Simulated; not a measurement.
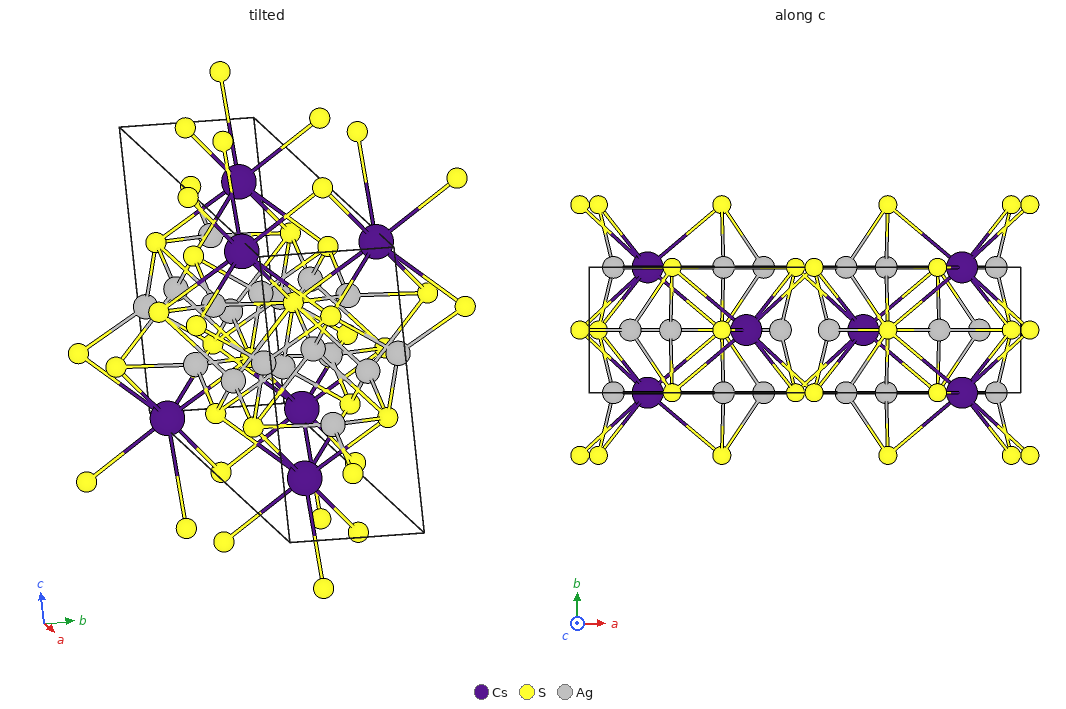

Ball-and-stick drawing of the structure, looking slightly off an axis and along the c axis. The lines enclose the conventional unit cell; boundary atoms appear with their images. Some neighbours outside the box are added. Cell: a = 16.16 Å, b = 4.32 Å, c = 8.97 Å, α = 90.00°, β = 113.00°, γ = 90.00°.

The picture shows a structure as deposited in the Crystallography Open Database, scaled to 99.7 % of the listed volume; the geometry isn't optimised. It was the input of a calculation with the program.

Q: What can be read from this drawing?

A: The solid is CsAg$_{3}$S$_{2}$. Space group: C2/m (No. 12). Lattice: base-centred monoclinic. Content of the cell: 4 Cs, 12 Ag, 8 S (Z = 4).

Computational set-up: DFT, PAW plane waves, r2SCAN, a cutoff energy of 500 eV, k-points about 0.25 Å⁻¹ apart, Fermi-Dirac smearing of 0.015 eV, no spin polarisation.

Q: What is the electronic character?

A: A semiconductor at this level, with a gap of 0.74 eV on the k-mesh.

Q: What net charge does each kind of atom have (Bader)?

A: Cs +0.80 e; Ag +0.31 e; S -0.86 e.

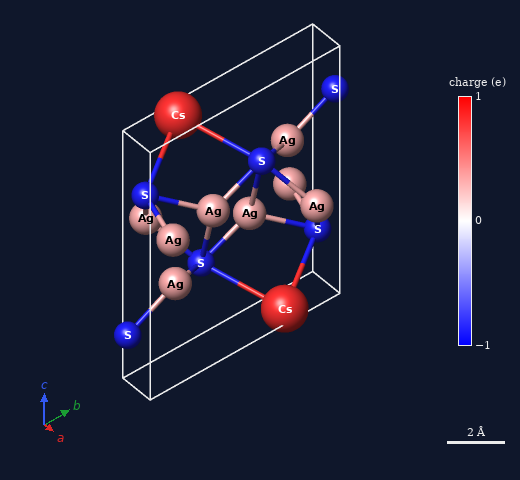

The atoms coloured by those charges. The run's cell of 12 atoms is drawn, so axes and origin can differ from the first picture.

Q: Is this the optimised geometry for these settings?

A: No. The largest force is 0.13 eV/Å. The pressure is 0.8 GPa, so the cell would expand.

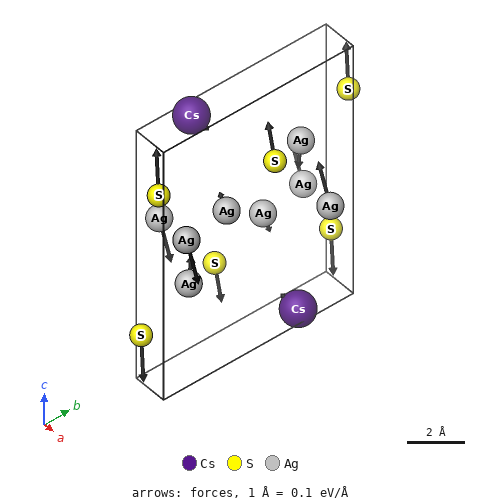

The forces as arrows. The run's cell of 12 atoms is drawn, so axes and origin can differ from the first picture.

The run behind this (12 atoms in its input) needed 5 min on one thread (processor not recorded). The program was a development build.
